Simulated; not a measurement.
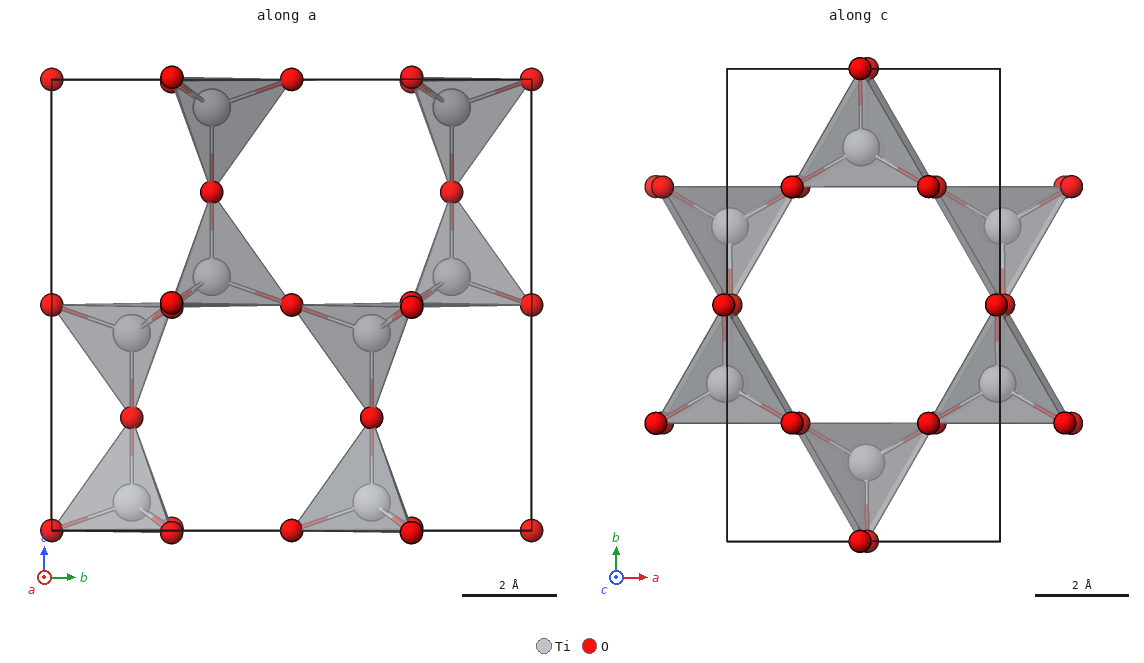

An orthographic polyhedral view of the structure, along the a axis and along the c axis. Atoms at the boundary of the conventional unit cell (the box) are drawn once for each face, edge or corner they touch. Some neighbours outside the box are added.

TiO2, space group C222_1 (No. 20), a = 5.90 Å, b = 10.23 Å, c = 9.62 Å, α = 90.00°, β = 90.00°, γ = 90.00°.

Method: DFT r2SCAN, scalar-relativistic, plane waves, PAW; an energy cutoff of 500 eV, k-points about 0.22 Å⁻¹ apart, Gaussian smearing of 0.02 eV, no spin polarisation.

> Classify it as metallic or gapped, with the value.

An insulator at this level, with a gap of 3.81 eV on the k-mesh (the true edges may lie between mesh points, so the gap can be somewhat smaller).

The cell started as a structure listed in the Materials Project, with elements exchanged, so it need not be a known form of the compound. The geometry was optimised with the program, DFT r2SCAN, scalar-relativistic, plane waves, PAW.

The r2SCAN cell relaxation behind this (12 atoms in its input) took 22 min (wall time) on 2 threads of virtual AMD Turin (Zen 5), with a peak memory of 1.7 GiB. The host was shared with other jobs. The program was a development build.
